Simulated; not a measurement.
# Calculations on GeP

**1. Relaxation**

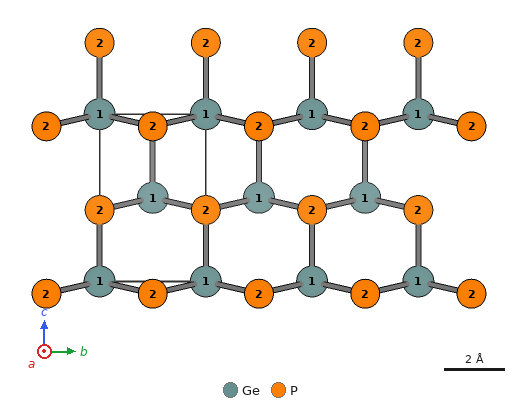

A crystal of GeP (set up in I4mm), before the relaxation. A ball-and-stick model of the conventional cell (2 times the calculation's cell), repeated 1 × 3 × 1 with one cell outlined, seen along the a axis. Lengths and directions refer to the drawn axes.

The calculation used DFT PBE, scalar-relativistic, plane waves, PAW.

Input
```yaml
crystal:
  lattice:
    - [-1.772, 1.772, 2.7905]
    - [1.772, -1.772, 2.7905]
    - [1.772, 1.772, -2.7905]
  atoms:
    - { symbol: Ge, position: [0.0, 0.0, 0.0] }
    - { symbol: P, position: [0.427, 0.427, 0.0] }
basis:
  ecutwfc: 420
kpoints:
  mp_grid: { grid: [16, 16, 16] }
hamiltonian:
  xc: pbe
scf:
  occupations: { method: gaussian, width: 0.1 }
output:
  forces: true
  stress: true
  eigenvalues: true
relax:
  adjacent_minimum: "off"
  f_tol: 0.005
  max_steps: 80
  cell: { stress_tol: 0.05 }
```

Q: Where does the relaxation end?

A: The largest moves relative to the cell, 0.021 Å, are those of Ge1 and P2. P2 goes along −c. By element the largest moves are P 0.021 Å, Ge 0.021 Å. The volume changes by +4.2 %, with a = b 3.544 → 3.567 Å (+0.6 %), c 5.581 → 5.742 Å (+2.9 %). Near-neighbour distances that change, for instance: Ge1–P2 2.383 → 2.411 Å, Ge1–P2 (another image) 2.539 → 2.564 Å. Among the angles between lasting bonds that change: P2–Ge1–P2 161.5° → 159.3°, Ge1–P2–Ge1 161.5° → 159.3°. The space group stays I4mm (No. 107). After 4 accepted moves (5 points after the start) the energy has fallen by 16.9 meV per cell of the calculation. Largest force component: 0.0075 eV/Å at the start, 0.00027 eV/Å at the end. The pressure goes from 3.06 to 0.01 GPa. The SCF was repeated once at an unchanged geometry on a basis and grid sized afresh for the cell, which shifted the energy by 0.4 meV per cell of the calculation at most. The run took about 120 core-seconds on a shared host.

After the run, drawn alike:

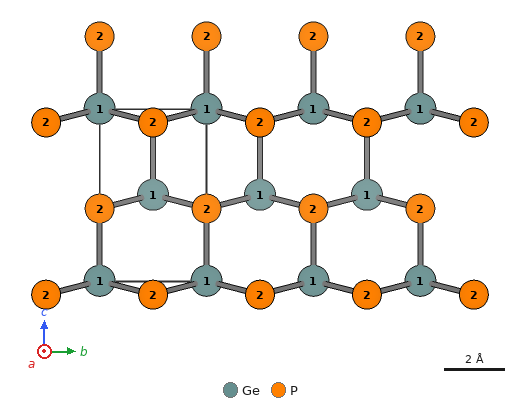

**2. Relaxation**

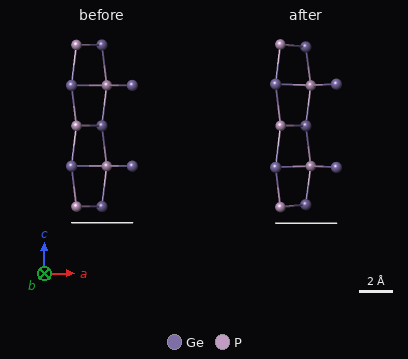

The structure of a slab of composition GeP (cut from the I4mm phase) before (left) and after (right) a relaxation, at one scale.

A ball-and-stick model of the cell of the calculation, outlined in the plane, without the vacuum, seen along the b axis.

Case: (1 1 0) slab, atoms relaxed. The slab is the (1 1 0) face of GeP.

The calculation used an electronic-structure code, DFT PBE, scalar-relativistic, plane waves, PAW. (plane-wave cutoff 420 eV; k-point mesh 9 × 9 × 1; occupations gaussian; smearing width 0.1 eV; no spin polarisation; dipole correction; atoms relaxed in a fixed cell; force threshold 0.02 eV/Å; at most 60 steps)

> Summarise the run.

Over 3 geometry steps the energy falls by 92.1 meV per cell of the calculation. Largest force component: 0.52 eV/Å at the start, 0.013 eV/Å at the end. The largest moves relative to the layer's centre, 0.12 Å, are those of Ge atoms. By element the largest moves are Ge 0.12 Å, P 0.03 Å. The cell doesn't change. Among the contacts that change: Ge–P 2.564 → 2.454 Å, Ge–P 2.564 → 2.638 Å, Ge–P 2.564 → 2.519 Å, Ge–P 2.411 → 2.390 Å. Among the angles between lasting bonds that change: P–Ge–P 100.3° → 104.9°, Ge–P–Ge 100.3° → 96.6°, Ge–P–Ge 88.2° → 84.8°. The run took of the order of 4 core-minutes on a shared host.

**3. A change**

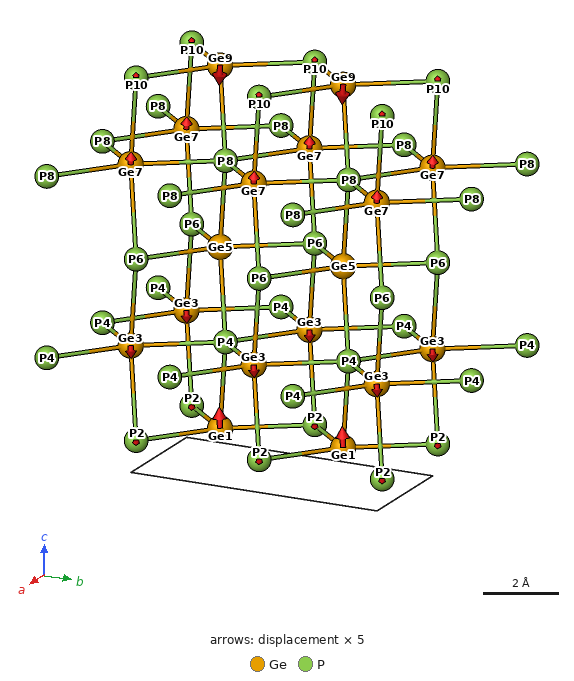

A (1 1 0) slab of GeP as cut from the relaxed bulk. The red arrows show how the atoms are displaced, magnified 5 times. A ball-and-stick model of the 1 × 2 repeat of the cell, outlined in the plane, without the vacuum, seen slightly off an axis.

Level of theory: DFT PBE, scalar-relativistic, plane waves, PAW. Settings: plane-wave cutoff 420 eV; occupations gaussian; smearing width 0.1 eV; no spin polarisation. The k-mesh is chosen for each cell (9×9×14, 9×9×1).

Describe the change and its computed effect.

The atoms of the slab are relaxed at the bulk's in-plane cell. The surface energy (mean of the two faces) falls from 0.54 to 0.49 J/m². The top spacing, between the GeP and GeP planes, goes from 2.52 to 2.44 Å (−3.1 %), the bottom one (GeP to GeP) from 2.52 to 2.44 Å (−3.1 %). The top plane rumples by 0.15 Å. The work function of the top face goes from 4.48 to 4.50 eV. The lattice vectors keep their values. The largest moves relative to the layer's centre, 0.12 Å, are those of Ge1 and Ge9. Ge1 goes at 7° to the normal (+c side). By element the largest moves are Ge 0.12 Å, P 0.03 Å. Some distances before and after: Ge–P 2.564 → 2.454 to 2.638 Å, Ge–P 2.411 → 2.390 to 2.417 Å.
